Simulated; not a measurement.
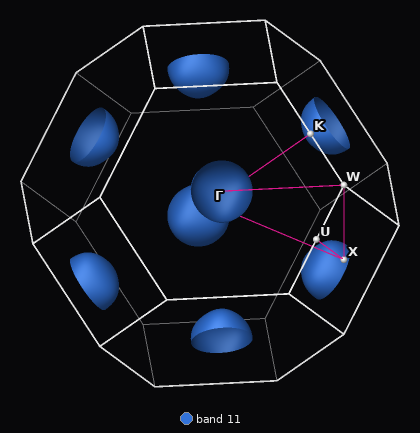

Constant-energy surfaces of TlBr (space group Fm-3m, No. 225), 0.30 eV above the conduction-band minimum (one colour a band).

Theory: DFT PBE, scalar-relativistic, plane waves, PAW; levels and slopes on a dense k mesh at the converged density. No spin polarisation. k mesh for the levels: 30×30×30. The geometry was not relaxed. The cell comes from a database of computed structures, not from a measurement.

Masses come from a second pass at points close to the extrema; at the energies drawn a band may no longer be parabolic.

### Describe the band extrema that these surfaces surround.

Band 11 forms the conduction edge. Within this energy: four equivalent minima at L, principal masses 0.31, 0.32 and 0.32 mₑ.

Spin-orbit coupling, left out here, can change the gap, its kind, the place of the band edges and the masses, since the compound holds Tl and Br.

The run (self-consistency and the dense mesh) took 42 s on 1 thread of Intel(R) Xeon(R) Platinum 8259CL CPU @ 2.50GHz (Skylake/Cascade Lake), with other jobs on the host, peak memory 0.73 GiB.
